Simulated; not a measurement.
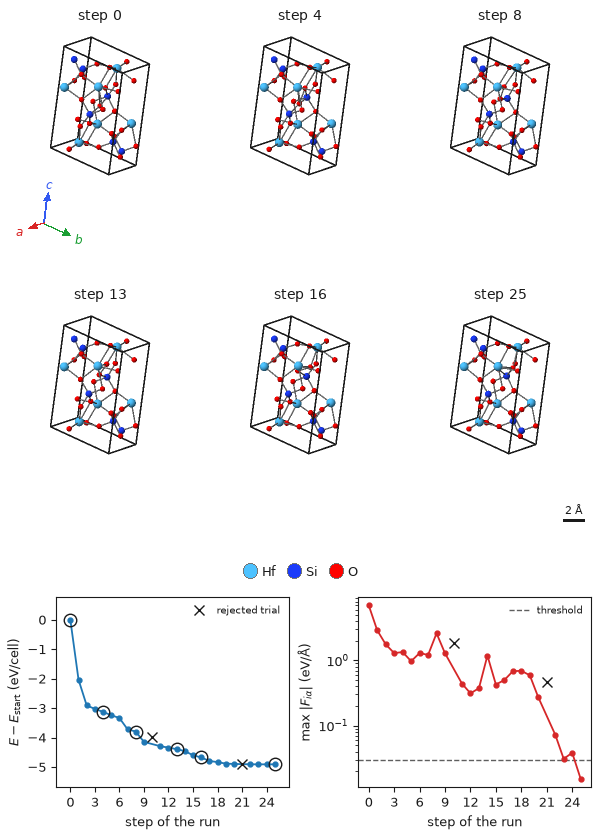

Frames of a relaxation of a defect cell of composition Hf₆Si₆O₂₅, marked on the history of the run. The picture is a ball-and-stick view of the cell of the calculation (origin shifted), seen slightly off an axis.

The calculation used DFT PBE, scalar-relativistic, plane waves, PAW. Settings: plane-wave cutoff 420 eV; k-point mesh 2 × 2 × 2; occupations gaussian; smearing width 0.02 eV; no spin polarisation; atoms relaxed in a fixed cell; force threshold 0.03 eV/Å; at most 40 steps.

Question: What happens along the run?

Answer: Over 23 accepted moves (25 points after the start) the energy falls by 4.908 eV per cell of the calculation. Largest force component: 7 eV/Å at the start, 0.015 eV/Å at the end. The line search rejected the trial steps at points 10, 21 of the run, counted from 0. An O atom moves most: 1.59 Å along [1 −1 3]. Largest moves by element: O 1.59 Å, Si 0.18 Å, Hf 0.08 Å. The cell stays as it was. Near-neighbour distances that change, for instance: O–Si 1.864 → 3.001 Å, Hf–O 2.816 → 2.239 Å, O–Si 1.627 → 1.989 Å, O–O 1.844 → 1.522 Å. Near contacts open: O–Si (1.86 → 3.00 Å). Among the angles between lasting bonds that change: O–Si–O 162.3° → 106.2°, O–Si–O 70.9° → 120.6°, Hf–O–Si 102.9° → 143.5°. From step 0 to 4: an O atom moves most (0.36 Å), energy −3.127 eV per cell of the calculation. From step 4 to 8: an O atom moves most (0.51 Å), energy −0.668 eV per cell of the calculation. From step 8 to 13: an O atom moves most (0.34 Å), energy −0.597 eV per cell of the calculation. From step 13 to 16: an O atom moves most (0.48 Å), energy −0.281 eV per cell of the calculation. From step 16 to 25: an O atom moves most (0.33 Å), energy −0.235 eV per cell of the calculation.

```json
{"step": "0", "E − E(0), meV/atom": "0.00", "largest force component, eV/Å": "6.9813", "note": ""}
{"step": "1", "E − E(0), meV/atom": "-54.90", "largest force component, eV/Å": "2.8945", "note": ""}
{"step": "2", "E − E(0), meV/atom": "-78.58", "largest force component, eV/Å": "1.7652", "note": ""}
{"step": "3", "E − E(0), meV/atom": "-81.75", "largest force component, eV/Å": "1.2943", "note": ""}
{"step": "4", "E − E(0), meV/atom": "-84.51", "largest force component, eV/Å": "1.3442", "note": ""}
{"step": "5", "E − E(0), meV/atom": "-87.52", "largest force component, eV/Å": "0.9716", "note": ""}
{"step": "6", "E − E(0), meV/atom": "-90.13", "largest force component, eV/Å": "1.2992", "note": ""}
{"step": "7", "E − E(0), meV/atom": "-100.49", "largest force component, eV/Å": "1.2124", "note": ""}
{"step": "8", "E − E(0), meV/atom": "-102.56", "largest force component, eV/Å": "2.6094", "note": ""}
{"step": "9", "E − E(0), meV/atom": "-112.04", "largest force component, eV/Å": "1.2828", "note": ""}
{"step": "10", "E − E(0), meV/atom": "-107.53", "largest force component, eV/Å": "1.8354", "note": "rejected"}
{"step": "11", "E − E(0), meV/atom": "-116.00", "largest force component, eV/Å": "0.4403", "note": ""}
{"step": "12", "E − E(0), meV/atom": "-117.27", "largest force component, eV/Å": "0.3124", "note": ""}
{"step": "13", "E − E(0), meV/atom": "-118.71", "largest force component, eV/Å": "0.3745", "note": ""}
{"step": "14", "E − E(0), meV/atom": "-120.41", "largest force component, eV/Å": "1.1846", "note": ""}
{"step": "15", "E − E(0), meV/atom": "-124.35", "largest force component, eV/Å": "0.4268", "note": ""}
{"step": "16", "E − E(0), meV/atom": "-126.30", "largest force component, eV/Å": "0.4996", "note": ""}
{"step": "17", "E − E(0), meV/atom": "-129.54", "largest force component, eV/Å": "0.6832", "note": ""}
{"step": "18", "E − E(0), meV/atom": "-130.59", "largest force component, eV/Å": "0.6928", "note": ""}
{"step": "19", "E − E(0), meV/atom": "-131.97", "largest force component, eV/Å": "0.5910", "note": ""}
{"step": "20", "E − E(0), meV/atom": "-132.28", "largest force component, eV/Å": "0.2718", "note": ""}
{"step": "21", "E − E(0), meV/atom": "-132.17", "largest force component, eV/Å": "0.4663", "note": "rejected"}
{"step": "22", "E − E(0), meV/atom": "-132.61", "largest force component, eV/Å": "0.0726", "note": ""}
{"step": "23", "E − E(0), meV/atom": "-132.64", "largest force component, eV/Å": "0.0308", "note": ""}
{"step": "24", "E − E(0), meV/atom": "-132.64", "largest force component, eV/Å": "0.0383", "note": ""}
{"step": "25", "E − E(0), meV/atom": "-132.65", "largest force component, eV/Å": "0.0152", "note": ""}
```

Limits of the set-up: the periodic images lie only 6.6 Å apart, so the values are limited by the cell's size.

Cost: the PBE relaxation behind this (37 atoms in its input) took 4.7 min of wall time on 8 threads of Arm Neoverse V1, with a peak memory of 2.9 GiB. Command: `dft run input.yaml --threads 8 --pin off --max-ram 16384MiB --backend cpu --events-out ev --progress --plain --runs-dir out`. The host was shared, so the time is rough. The program was a development build.
